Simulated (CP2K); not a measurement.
**A series of single points on SnSb**

System: SnSb (Fm-3m, 2 atoms in the cell).
Method: Kohn-Sham DFT of a periodic cell, PBE, GTH-PBE with UZH-TZVP basis, no spin polarisation (CP2K 2026.2).

The 6 runs differ only in the geometry, by an even scaling of the cell at fixed fractional positions. The structure derives from an entry of the Crystallography Open Database.

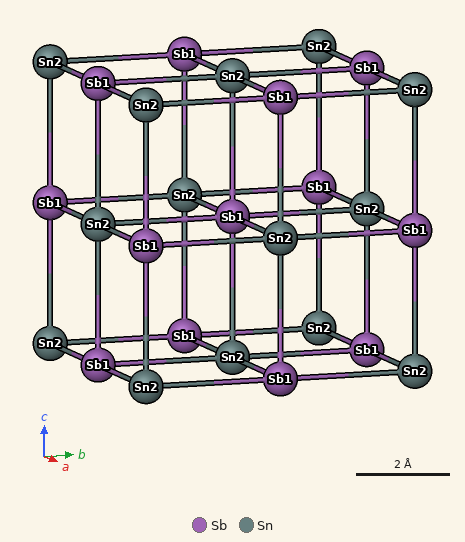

Figure 1. The structure of run 4 (ball-and-stick view of the cell 4 times as large as that of the calculation, set on its symmetry axes, seen slightly off an axis; atoms are numbered from 1 in the order of the input).

**Input of run 4**
```
&GLOBAL
  PROJECT snsb_eos
  RUN_TYPE ENERGY_FORCE
  PRINT_LEVEL LOW
&END GLOBAL
&FORCE_EVAL
  METHOD QS
  STRESS_TENSOR ANALYTICAL
  &DFT
    BASIS_SET_FILE_NAME BASIS_MOLOPT_UZH
    POTENTIAL_FILE_NAME POTENTIAL_UZH
    WFN_RESTART_FILE_NAME previous-RESTART.kp
    &MGRID
      CUTOFF 450
      REL_CUTOFF 60
      NGRIDS 4
    &END MGRID
    &QS
      METHOD GPW
      EPS_DEFAULT 1.0E-10
    &END QS
    &KPOINTS
      SCHEME MONKHORST-PACK 8 8 8
      GAMMA_CENTERED T
      SYMMETRY T
      SYMMETRY_BACKEND SPGLIB
    &END KPOINTS
    &SCF
      SCF_GUESS RESTART
      EPS_SCF 1.0E-6
      MAX_SCF 100
      ADDED_MOS 10
      CHOLESKY OFF
      EPS_EIGVAL 1.0E-7
      &DIAGONALIZATION ON
        ALGORITHM STANDARD
      &END DIAGONALIZATION
      &MIXING ON
        METHOD BROYDEN_MIXING
        ALPHA 0.4
        BETA 1.5
        NBUFFER 8
      &END MIXING
      &SMEAR ON
        METHOD FERMI_DIRAC
        ELECTRONIC_TEMPERATURE [K] 580.226
      &END SMEAR
    &END SCF
    &XC
      &XC_FUNCTIONAL PBE
      &END XC_FUNCTIONAL
    &END XC
    &PRINT
      &KPOINTS ON
      &END KPOINTS
      &MULLIKEN ON
      &END MULLIKEN
      &MO ON
        ENERGIES T
        OCCUPATION_NUMBERS T
        &EACH
          QS_SCF 0
        &END EACH
        ADD_LAST NUMERIC
      &END MO
    &END PRINT
  &END DFT
  &SUBSYS
    &CELL
      ABC 4.3632711309 4.3632711308 4.3632711308
      ALPHA_BETA_GAMMA 59.9999999998 60.0000000003 60.0000000002
      PERIODIC XYZ
    &END CELL
    &COORD
      SCALED
      Sb  0.5000000000 0.5000000000 0.5000000000
      Sn  0.0000000000 0.0000000000 0.0000000000
    &END COORD
    &KIND Sb
      BASIS_SET TZVP-MOLOPT-PBE-GTH-q5
      POTENTIAL GTH-PBE-q5
    &END KIND
    &KIND Sn
      BASIS_SET TZVP-MOLOPT-PBE-GTH-q4
      POTENTIAL GTH-PBE-q4
    &END KIND
    &PRINT
      &ATOMIC_COORDINATES ON
      &END ATOMIC_COORDINATES
      &CELL ON
      &END CELL
    &END PRINT
  &END SUBSYS
  &PRINT
    &FORCES ON
    &END FORCES
    &STRESS_TENSOR ON
    &END STRESS_TENSOR
  &END PRINT
&END FORCE_EVAL
```

Command:
```bash
OMP_NUM_THREADS=1 cp2k.psmp -i snsb_eos.inp -o snsb_eos.out
```

Run 5 has the same physical settings and fractional positions; its lattice vectors (Å) are:
```
   4.391605    0.000000    0.000000
   2.195802    3.803241    0.000000
   2.195802    1.267747    3.585730
```

**Results, with one run withheld**

| run | volume per atom (Å³) | free energy per atom, from the lowest run given (meV) | pressure (GPa) |
| --- | --- | --- | --- |
| 1 | 27.066 | 59.87 | 6.93 |
| 2 | 27.642 | 37.94 | 5.30 |
| 3 | 28.217 | 21.54 | 3.85 |
| 4 | 29.369 | 2.94 | 1.42 |
| 5 | 29.945 | ? | ? |
| 6 | 30.521 | 0.00 | −0.53 |

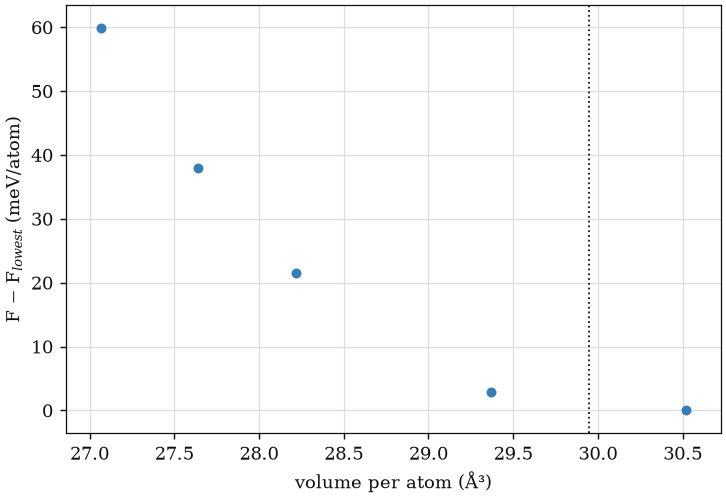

Figure 2. Free energy per atom of the runs given; the dotted line marks run 5.

What should run 5 give?

A cubic polynomial in V^(−2/3) (the Birch–Murnaghan form), fitted to the 5 runs given, misses them by at most 0.01 meV per atom. With x = V^(−2/3) − 0.10713 Å⁻², it reads F = 14.942 + 7876.7 x + 1.0198e+06 x² + 4.8399e+06 x³ (meV per atom). At run 5 it gives −0.27 meV per atom, and the run itself gives −0.27. The slope of the fit gives a pressure −dF/dV of 0.39 GPa there, and the run prints 0.39 GPa. The fit has its minimum at 30.183 Å³ per atom, where V d²F/dV² gives 48.3 GPa: the bulk modulus at this level, since symmetry fixes the shape and the positions.

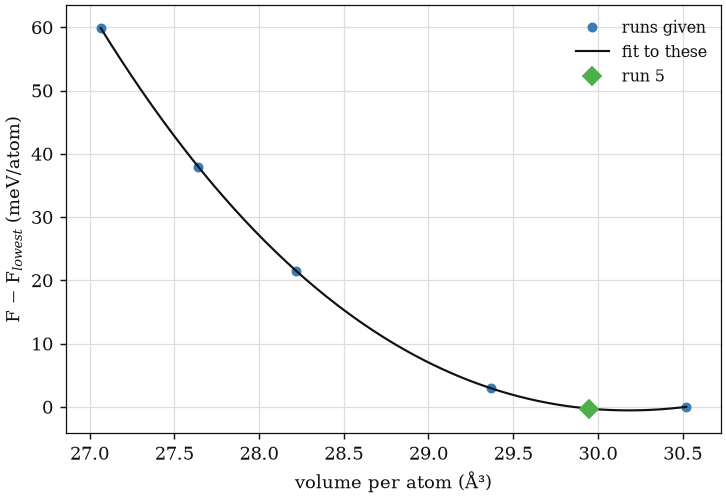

Figure 3. The fit and the withheld run.

**Some lines of the output (run 5)**
```
[...]
 CELL| Volume [angstrom^3]:                                            59.890063
 CELL_REF| Volume [angstrom^3]:                                        59.890063
                        Smear method:                                FERMI_DIRAC
  Step     Update method      Time    Convergence         Total energy    Change
  Fermi energy:                                                 0.16573549283548
  Total energy:                                                -9.02241774878174
  Total energy (extrapolated to T->0):                         -9.02230825009949
 MO| E(Fermi):            0.165735 a.u.          4.509892 eV
 MO| Band gap:            0.222402 a.u.          6.051862 eV
 MO| Band gap:            0.227194 a.u.          6.182259 eV
```

Timing: 6 timed runs behind this (PBE single point; inputs of 2 atoms) took 16 to 27 s of wall time each (median 23 s), on one thread of Arm Neoverse V1. The hosts were shared with other jobs.
